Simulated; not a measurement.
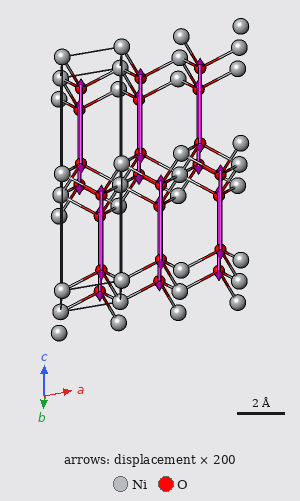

This is a relaxation of a crystal of NiO2 (set up in P6_3/mmc) (coarse preliminary run). The starting structure is drawn; purple arrows show the displacements (the part carried along by the change of the cell is left out), 200 times their true length.

The picture is a ball-and-stick view of the cell of the calculation, repeated 3 × 2 × 1 with one cell outlined, seen from a free direction.

Method: DFT r2SCAN, scalar-relativistic, plane waves, PAW.

Input
```yaml
crystal:
  lattice:
    - [2.9121517351, 0.0, 0.0]
    - [-1.4560758676, 2.5219973823, 0.0]
    - [0.0, 0.0, 10.55527]
  atoms:
    - { symbol: Ni, position: [0.0, 0.0, 0.0] }
    - { symbol: Ni, position: [0.0, 0.0, 0.5] }
    - { symbol: O, position: [0.66666667, 0.33333333, 0.089079] }
    - { symbol: O, position: [0.66666667, 0.33333333, 0.410921] }
    - { symbol: O, position: [0.33333333, 0.66666667, 0.910921] }
    - { symbol: O, position: [0.33333333, 0.66666667, 0.589079] }
basis:
  ecutwfc: 500
kpoints:
  mp_grid: { grid: [6, 6, 2] }
hamiltonian:
  xc: r2scan
scf:
  occupations: { method: gaussian, width: 0.1 }
output:
  forces: true
  stress: true
  eigenvalues: true
relax:
  adjacent_minimum: "off"
  f_tol: 0.05
  max_steps: 80
  cell: { stress_tol: 0.5 }
```

Launched with:
```bash
dft run input.yaml --threads 1 --pin off --max-ram 2560MiB --backend cpu --events-out ev --progress --plain --runs-dir out
```

Atoms of which element are displaced furthest, and by how much?

Oxygen: up to 0.019 Å, against 0.000 Å for nickel.

Describe the change and its energy.

After 3 accepted moves (4 points after the start) the energy has fallen by 0.503 eV per cell of the calculation. Largest force component: 0.96 eV/Å at the start, 0.018 eV/Å at the end. The pressure goes from −16.16 to −0.25 GPa. The SCF was repeated once at an unchanged geometry on a basis and grid sized afresh for the cell, which shifted the energy by 7.7 meV per cell of the calculation at most. The largest moves relative to the cell, 0.019 Å, are those of O3, O4, O5 and O6. O4 goes along −c. Ni stays in place. Cell: a = b 2.912 → 2.775 Å (−4.7 %), c 10.555 → 10.346 Å (−2.0 %). Volume −11.0 %. Some distances before and after: Ni1–O3 1.926 → 1.858 Å. The space group stays P6_3/mmc (No. 194). Cost: 97 s on 1 thread of Intel(R) Xeon(R) Processor @ 2.50GHz (Skylake/Cascade Lake) (shared host), peak memory 0.59 GiB.

Limits of the set-up: layers or molecules are held without a dispersion correction, so any spacing between them is unreliable.
